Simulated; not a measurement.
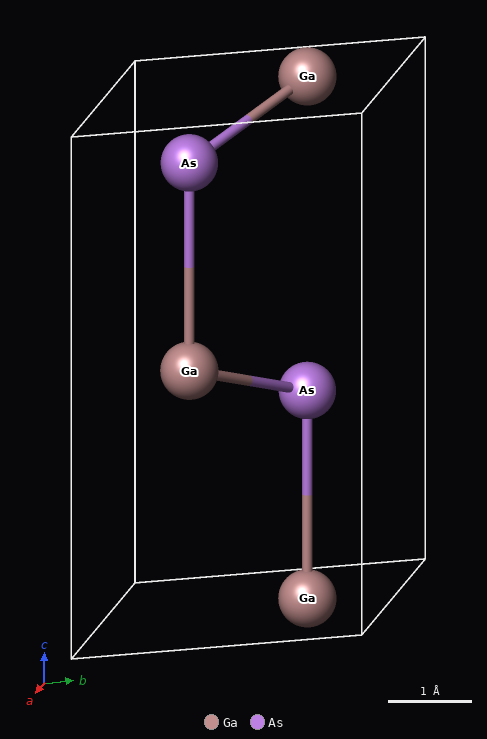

Structure drawing (ball-and-stick), viewed slightly off an axis. One conventional unit cell is framed, with atoms on its boundary repeated.

The cell is given by a = 3.72 Å, b = 3.72 Å, c = 6.58 Å, α = 90.00°, β = 90.00°, γ = 120.00°.

What is the chemical formula?

GaAs. The cell holds 2 Ga, 2 As, counting shared atoms by their share.

Determine the space group.

P6_3mc (No. 186), with Ga on 2b and As on 2b.

What is the topology of the bonding, in broad terms?

The bonds build a three-dimensional framework.

The initial geometry was a structure as deposited in the Crystallography Open Database, with elements exchanged, so it need not be a known form of the compound. The cell was then strained or its atoms displaced on purpose. The program was used for an electronic-structure calculation on it.

At this level of theory the cell isn't at rest (compressed, at 21 GPa and force components up to 2.1 eV/Å), so its distances can differ from those at equilibrium, the more so the softer the solid.

Timing: the PBE single point behind this (4 atoms in its input) took 9.3 s of wall time on one thread (processor not recorded). The program was a development build.
